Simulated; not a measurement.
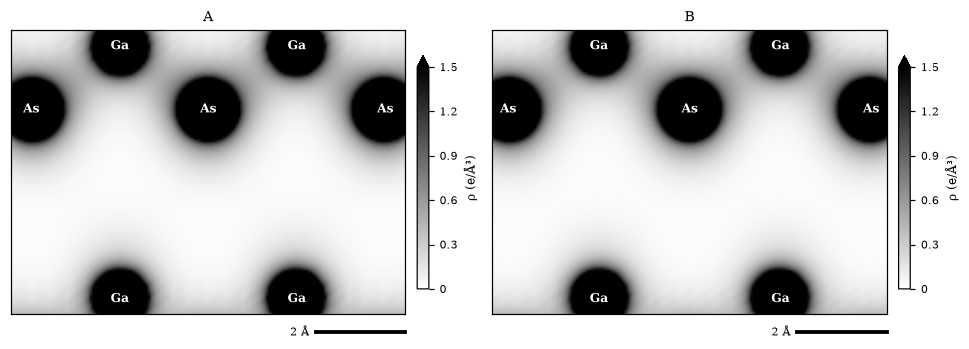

GaAs. The valence electron density of two cells that differ in size and shape, on the (011̄) plane of each (indices in the axes of the calculation cell), at one length scale and on one colour scale: B has 23.3 Å³ an atom and A 22.1.

All numbers below come from an electronic-structure code, DFT, PBE, PAW with the program's default frozen-core files, scalar-relativistic.

### What does the compression do to the bonding and the properties?

From the larger cell to the smaller, Ga–As goes from 2.47 to 2.43 Å, and the density at its midpoint from 0.48 to 0.51 e/Å³; the pressure goes from 1.2 to 4.9 GPa.

Run times: of two timed runs behind this (inputs of 2 atoms), the shorter needed 6.2 s of wall time and the longer 7.1 s, on one thread of Intel Xeon 6975P-C (Granite Rapids). The hosts were shared, and the program was a development build.
